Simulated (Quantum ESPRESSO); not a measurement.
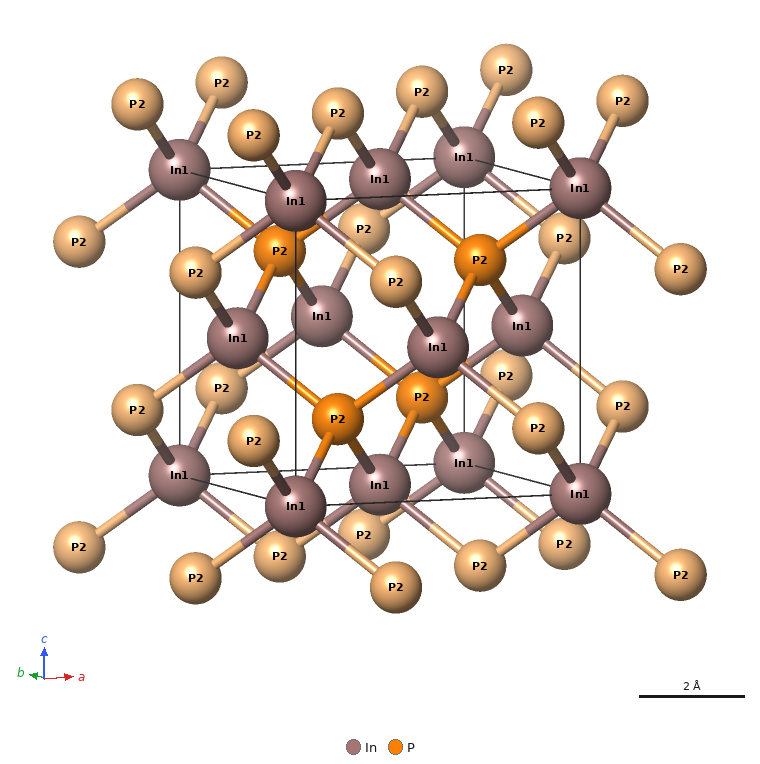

Figure 1. The structure (ball-and-stick view of the cell 4 times as large as that of the calculation, set on its symmetry axes, seen slightly off an axis; neighbours outside the cell are drawn fainter; atoms are numbered from 1 in the order of the input). Near neighbours in the crystal (not all of them lie inside the picture): In has 4 P at 2.54 Å; P has 4 In at 2.54 Å.

## Run report: InP, band-structure run (part 1 of 2)

System: InP (F-43m, 2 atoms in the cell).
Method: Kohn-Sham DFT of a periodic cell, LDA, PseudoDojo 0.4.1 SR LDA standard, no spin polarisation (Quantum ESPRESSO 7.5).

The structure derives from an entry of the Crystallography Open Database.

Input file:
```
&CONTROL
  calculation = 'scf'
  prefix = 'pwscf'
  outdir = './tmp'
  pseudo_dir = './pseudo'
  tprnfor = .true.
  tstress = .true.
  disk_io = 'low'
/
&SYSTEM
  ibrav = 0
  nat = 2
  ntyp = 2
  ecutwfc = 70
  nbnd = 15
  occupations = 'smearing'
  smearing = 'fd'
  degauss = 0.00367493
/
&ELECTRONS
  conv_thr = 4d-10
  electron_maxstep = 120
  mixing_beta = 0.5
/
ATOMIC_SPECIES
In   114.8180 In.upf
P     30.9738 P.upf
CELL_PARAMETERS angstrom
   0.0000000000    2.9305000000    2.9305000000
   2.9305000000    0.0000000000    2.9305000000
   2.9305000000    2.9305000000    0.0000000000
ATOMIC_POSITIONS angstrom
In     0.0000000000    0.0000000000    0.0000000000
P      4.3957500000    4.3957500000    4.3957500000
K_POINTS automatic
8 8 8 0 0 0
```

File pp_density.in:
```
&INPUTPP
  prefix = 'pwscf'
  outdir = './tmp'
  filplot = 'density.dat'
  plot_num = 0
/
&PLOT
  nfile = 1
  filepp(1) = 'density.dat'
  iflag = 3
  output_format = 6
  fileout = 'density.cube'
/
```

File pp_potential.in:
```
&INPUTPP
  prefix = 'pwscf'
  outdir = './tmp'
  filplot = 'potential.dat'
  plot_num = 11
/
&PLOT
  nfile = 1
  filepp(1) = 'potential.dat'
  iflag = 3
  output_format = 6
  fileout = 'potential.cube'
/
```

File pp_elf.in:
```
&INPUTPP
  prefix = 'pwscf'
  outdir = './tmp'
  filplot = 'elf.dat'
  plot_num = 8
/
&PLOT
  nfile = 1
  filepp(1) = 'elf.dat'
  iflag = 3
  output_format = 6
  fileout = 'elf.cube'
/
```

File bands.in:
```
&CONTROL
  calculation = 'bands'
  prefix = 'pwscf'
  outdir = './tmp'
  pseudo_dir = './pseudo'
  disk_io = 'low'
  verbosity = 'high'
/
&SYSTEM
  ibrav = 0
  nat = 2
  ntyp = 2
  ecutwfc = 70
  nbnd = 15
  occupations = 'smearing'
  smearing = 'fd'
  degauss = 0.00367493
/
&ELECTRONS
  conv_thr = 1d-08
  electron_maxstep = 120
  mixing_beta = 0.5
  diago_full_acc = .true.
/
ATOMIC_SPECIES
In   114.8180 In.upf
P     30.9738 P.upf
CELL_PARAMETERS angstrom
   0.0000000000    2.9305000000    2.9305000000
   2.9305000000    0.0000000000    2.9305000000
   2.9305000000    2.9305000000    0.0000000000
ATOMIC_POSITIONS angstrom
In     0.0000000000    0.0000000000    0.0000000000
P      4.3957500000    4.3957500000    4.3957500000
K_POINTS crystal
60
 0.0000000000  0.0000000000  0.0000000000 1
 0.0625000000  0.0000000000  0.0625000000 1
 0.1250000000  0.0000000000  0.1250000000 1
 0.1875000000  0.0000000000  0.1875000000 1
 0.2500000000  0.0000000000  0.2500000000 1
 0.3125000000  0.0000000000  0.3125000000 1
 0.3750000000  0.0000000000  0.3750000000 1
 0.4375000000  0.0000000000  0.4375000000 1
 0.5000000000  0.0000000000  0.5000000000 1
 0.5000000000  0.0625000000  0.5625000000 1
 0.5000000000  0.1250000000  0.6250000000 1
 0.5000000000  0.1875000000  0.6875000000 1
 0.5000000000  0.2500000000  0.7500000000 1
 0.4375000000  0.3125000000  0.7500000000 1
 0.3750000000  0.3750000000  0.7500000000 1
 0.3375000000  0.3375000000  0.6750000000 1
 0.3000000000  0.3000000000  0.6000000000 1
 0.2625000000  0.2625000000  0.5250000000 1
 0.2250000000  0.2250000000  0.4500000000 1
 0.1875000000  0.1875000000  0.3750000000 1
 0.1500000000  0.1500000000  0.3000000000 1
 0.1125000000  0.1125000000  0.2250000000 1
 0.0750000000  0.0750000000  0.1500000000 1
 0.0375000000  0.0375000000  0.0750000000 1
 0.0000000000  0.0000000000  0.0000000000 1
 0.0625000000  0.0625000000  0.0625000000 1
 0.1250000000  0.1250000000  0.1250000000 1
 0.1875000000  0.1875000000  0.1875000000 1
 0.2500000000  0.2500000000  0.2500000000 1
 0.3125000000  0.3125000000  0.3125000000 1
 0.3750000000  0.3750000000  0.3750000000 1
 0.4375000000  0.4375000000  0.4375000000 1
 0.5000000000  0.5000000000  0.5000000000 1
 0.5250000000  0.4500000000  0.5250000000 1
 0.5500000000  0.4000000000  0.5500000000 1
 0.5750000000  0.3500000000  0.5750000000 1
 0.6000000000  0.3000000000  0.6000000000 1
 0.6250000000  0.2500000000  0.6250000000 1
 0.5833333333  0.2500000000  0.6666666667 1
 0.5416666667  0.2500000000  0.7083333333 1
 0.5000000000  0.2500000000  0.7500000000 1
 0.5000000000  0.2857142857  0.7142857143 1
 0.5000000000  0.3214285714  0.6785714286 1
 0.5000000000  0.3571428571  0.6428571429 1
 0.5000000000  0.3928571429  0.6071428571 1
 0.5000000000  0.4285714286  0.5714285714 1
 0.5000000000  0.4642857143  0.5357142857 1
 0.5000000000  0.5000000000  0.5000000000 1
 0.4821428571  0.4821428571  0.5357142857 1
 0.4642857143  0.4642857143  0.5714285714 1
 0.4464285714  0.4464285714  0.6071428571 1
 0.4285714286  0.4285714286  0.6428571429 1
 0.4107142857  0.4107142857  0.6785714286 1
 0.3928571429  0.3928571429  0.7142857143 1
 0.3750000000  0.3750000000  0.7500000000 1
 0.6250000000  0.2500000000  0.6250000000 1
 0.5937500000  0.1875000000  0.5937500000 1
 0.5625000000  0.1250000000  0.5625000000 1
 0.5312500000  0.0625000000  0.5312500000 1
 0.5000000000  0.0000000000  0.5000000000 1
```

Machine: 1 thread of Intel Xeon @ 2.50GHz (Skylake/Cascade Lake), 16 GiB of memory available, shared host.

Run as:
```bash
OMP_NUM_THREADS=1 pw.x -in pw.in > pw.out
OMP_NUM_THREADS=1 pp.x -in pp_density.in > pp_density.out
OMP_NUM_THREADS=1 pp.x -in pp_potential.in > pp_potential.out
OMP_NUM_THREADS=1 pp.x -in pp_elf.in > pp_elf.out
OMP_NUM_THREADS=1 pw.x -in bands.in > bands.out
```

Output:
```
This program is part of the open-source Quantum ESPRESSO suite
     for quantum simulation of materials; please cite
         "P. Giannozzi et al., J. Phys.:Condens. Matter 21 395502 (2009);
         "P. Giannozzi et al., J. Phys.:Condens. Matter 29 465901 (2017);
         "P. Giannozzi et al., J. Chem. Phys. 152 154105 (2020);
          URL
     in publications or presentations arising from this work. More details at

     Message from routine setup:
     using ibrav=0 with symmetry is DISCOURAGED, use correct ibrav instead

     G-vector sticks info
     --------------------
     sticks:   dense  smooth     PW     G-vecs:    dense   smooth      PW
     Sum        1177    1177    349                26813    26813    4285

     Using Slab Decomposition

     bravais-lattice index     =            0
     lattice parameter (alat)  =       7.8317  a.u.
     unit-cell volume          =     339.6658 (a.u.)^3
     number of atoms/cell      =            2
     number of atomic types    =            2
     number of electrons       =        18.00
     number of Kohn-Sham states=           15
     kinetic-energy cutoff     =      70.0000  Ry
     charge density cutoff     =     280.0000  Ry
     scf convergence threshold =      4.0E-10
     mixing beta               =       0.5000
     number of iterations used =            8  plain     mixing
     Exchange-correlation= SLA  PW   NOGX NOGC
                           (   1   4   0   0   0   0   0)

     celldm(1)=   7.831692  celldm(2)=   0.000000  celldm(3)=   0.000000
     celldm(4)=   0.000000  celldm(5)=   0.000000  celldm(6)=   0.000000

     crystal axes: (cart. coord. in units of alat)
               a(1) = (   0.000000   0.707107   0.707107 )
               a(2) = (   0.707107   0.000000   0.707107 )
               a(3) = (   0.707107   0.707107   0.000000 )

     reciprocal axes: (cart. coord. in units 2 pi/alat)
               b(1) = ( -0.707107  0.707107  0.707107 )
               b(2) = (  0.707107 -0.707107  0.707107 )
               b(3) = (  0.707107  0.707107 -0.707107 )

     PseudoPot. # 1 for In read from file:
     In.upf
     Pseudo is Norm-conserving + core correction, Zval = 13.0
     Generated using ONCVPSP code by D. R. Hamann
     Using radial grid of 1894 points,  6 beta functions with:
                l(1) =   0
                l(2) =   0
                l(3) =   1
                l(4) =   1
                l(5) =   2
                l(6) =   2

     PseudoPot. # 2 for P  read from file:
     P.upf
     Pseudo is Norm-conserving + core correction, Zval =  5.0
     Generated using ONCVPSP code by D. R. Hamann
     Using radial grid of 1298 points,  6 beta functions with:
                l(1) =   0
                l(2) =   0
                l(3) =   1
                l(4) =   1
                l(5) =   2
                l(6) =   2

     atomic species   valence    mass     pseudopotential
     In               13.00   114.81800     In( 1.00)
     P                 5.00    30.97380     P ( 1.00)

     24 Sym. Ops. (no inversion) found

   Cartesian axes

     site n.     atom                  positions (alat units)
         1        In     tau(   1) = (   0.0000000   0.0000000   0.0000000  )
         2        P      tau(   2) = (   1.0606602   1.0606602   1.0606602  )

     number of k points=    29  Fermi-Dirac smearing, width (Ry)=  0.0037
                       cart. coord. in units 2pi/alat
        k(    1) = (   0.0000000   0.0000000   0.0000000), wk =   0.0039062
        k(    2) = (   0.0883883   0.0883883  -0.0883883), wk =   0.0312500
        k(    3) = (   0.1767767   0.1767767  -0.1767767), wk =   0.0312500
        k(    4) = (   0.2651650   0.2651650  -0.2651650), wk =   0.0312500
        k(    5) = (  -0.3535534  -0.3535534   0.3535534), wk =   0.0156250
        k(    6) = (   0.1767767   0.0000000   0.0000000), wk =   0.0234375
        k(    7) = (   0.2651650   0.0883883  -0.0883883), wk =   0.0937500
        k(    8) = (   0.3535534   0.1767767  -0.1767767), wk =   0.0937500
        k(    9) = (  -0.2651650  -0.4419417   0.4419417), wk =   0.0937500
        k(   10) = (  -0.1767767  -0.3535534   0.3535534), wk =   0.0937500
        k(   11) = (  -0.0883883  -0.2651650   0.2651650), wk =   0.0937500
        k(   12) = (   0.0000000  -0.1767767   0.1767767), wk =   0.0468750
        k(   13) = (   0.3535534   0.0000000   0.0000000), wk =   0.0234375
        k(   14) = (   0.4419417   0.0883883  -0.0883883), wk =   0.0937500
        k(   15) = (  -0.1767767  -0.5303301   0.5303301), wk =   0.0937500
        k(   16) = (  -0.0883883  -0.4419417   0.4419417), wk =   0.0937500
        k(   17) = (   0.0000000  -0.3535534   0.3535534), wk =   0.0468750
        k(   18) = (   0.5303301  -0.0000000   0.0000000), wk =   0.0234375
        k(   19) = (  -0.0883883  -0.6187184   0.6187184), wk =   0.0937500
        k(   20) = (   0.0000000  -0.5303301   0.5303301), wk =   0.0468750
        k(   21) = (  -0.7071068   0.0000000   0.0000000), wk =   0.0117188
        k(   22) = (   0.3535534   0.1767767   0.0000000), wk =   0.0937500
        k(   23) = (  -0.2651650  -0.4419417   0.6187184), wk =   0.1875000
        k(   24) = (  -0.1767767  -0.3535534   0.5303301), wk =   0.0937500
        k(   25) = (  -0.1767767  -0.5303301   0.7071068), wk =   0.0937500
        k(   26) = (  -0.0883883  -0.4419417   0.6187184), wk =   0.1875000
        k(   27) = (   0.0000000  -0.3535534   0.5303301), wk =   0.0937500
        k(   28) = (  -0.7071068   0.1767767  -0.0000000), wk =   0.0468750
        k(   29) = (  -0.7071068   0.3535534   0.0000000), wk =   0.0234375

     Dense  grid:    26813 G-vectors     FFT dimensions: (  45,  45,  45)

     Initial potential from superposition of free atoms

     starting charge      17.9970, renormalised to      18.0000
     Starting wfcs are   13 randomized atomic wfcs +    2 random wfcs

     Self-consistent Calculation

     iteration #  1     ecut=    70.00 Ry     beta= 0.50
     Davidson diagonalization with overlap
     ethr =  1.00E-02,  avg # of iterations =  4.4

     Threshold (ethr) on eigenvalues was too large:
     Diagonalizing with lowered threshold

     Davidson diagonalization with overlap
     ethr =  5.42E-04,  avg # of iterations =  2.3

     total energy              =    -146.41759715 Ry
     estimated scf accuracy    <       0.09540355 Ry

     iteration #  2     ecut=    70.00 Ry     beta= 0.50
     Davidson diagonalization with overlap
     ethr =  5.30E-04,  avg # of iterations =  2.0

     total energy              =    -146.43792529 Ry
     estimated scf accuracy    <       0.00682502 Ry

     iteration #  3     ecut=    70.00 Ry     beta= 0.50
     Davidson diagonalization with overlap
     ethr =  3.79E-05,  avg # of iterations =  6.0

     total energy              =    -146.43829863 Ry
     estimated scf accuracy    <       0.00114136 Ry

     iteration #  4     ecut=    70.00 Ry     beta= 0.50
     Davidson diagonalization with overlap
     ethr =  6.34E-06,  avg # of iterations =  2.6

     total energy              =    -146.43834620 Ry
     estimated scf accuracy    <       0.00001838 Ry

     iteration #  5     ecut=    70.00 Ry     beta= 0.50
     Davidson diagonalization with overlap
     ethr =  1.02E-07,  avg # of iterations =  4.0

     total energy              =    -146.43835457 Ry
     estimated scf accuracy    <       0.00000053 Ry

     iteration #  6     ecut=    70.00 Ry     beta= 0.50
     Davidson diagonalization with overlap
     ethr =  2.92E-09,  avg # of iterations =  3.4

     total energy              =    -146.43835474 Ry
     estimated scf accuracy    <       0.00000007 Ry

     iteration #  7     ecut=    70.00 Ry     beta= 0.50
     Davidson diagonalization with overlap
     ethr =  4.13E-10,  avg # of iterations =  2.4
```

Cost: the LDA band structure behind this (2 atoms in its input) took 1.7 min of wall time on one thread of Intel Xeon Platinum 8259CL (Skylake/Cascade Lake). The machine was shared with other jobs.
